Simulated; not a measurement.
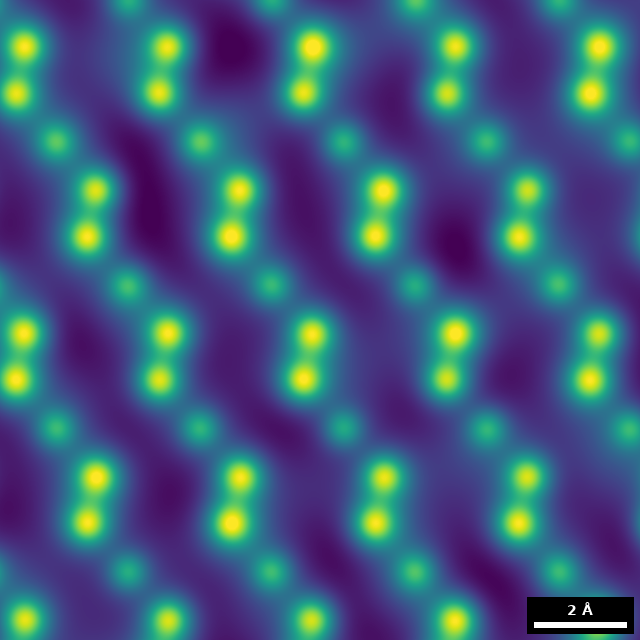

Integrated-DPC-like image of MgCl₂ (P-3m1, No. 164). Simulated as the projected potential of neutral atoms (B = 0.8 Å²) blurred by a 0.53 Å probe, the thin-sample limit of integrated differential phase contrast. The speckle of an amorphous layer was added. Structure used: the end point of a relaxation with DFT PBEsol, scalar-relativistic, plane waves, PAW.

```cif
data_structure
_symmetry_space_group_name_H-M 'P-3m1'
_symmetry_Int_Tables_number 164
_cell_length_a 3.6199
_cell_length_b 3.6199
_cell_length_c 6.3235
_cell_angle_alpha 90.000
_cell_angle_beta 90.000
_cell_angle_gamma 120.000
_cell_volume 71.76
loop_
_atom_site_label
_atom_site_type_symbol
_atom_site_symmetry_multiplicity
_atom_site_Wyckoff_symbol
_atom_site_fract_x
_atom_site_fract_y
_atom_site_fract_z
_atom_site_occupancy
Mg1 Mg 1 a 0.00000 0.00000 0.00000 1
Cl1 Cl 2 d 0.33333 0.66667 0.21674 1
```

Question: Along which zone axis is the crystal seen: [211], [001], [100] or [101]? (Directions equivalent by symmetry count as one.)

Answer: [101]. The projected cells are 2.87 × 2.87 Å, 102° for [211]; 3.62 × 3.62 Å, 120° for [001]; 3.13 × 6.32 Å, 90° for [100]; 3.14 × 3.51 Å, 117° for [101], and the image repeats as the [101] one does.

Time and hardware: the PBEsol cell relaxation behind this (3 atoms in its input) took 16 s of wall time on 4 threads (processor not recorded). Command: `dft run input.yaml --threads 4 --pin off --max-ram 4096MiB --backend cpu --events-out ev --progress --plain --runs-dir out`. The program was a development build.
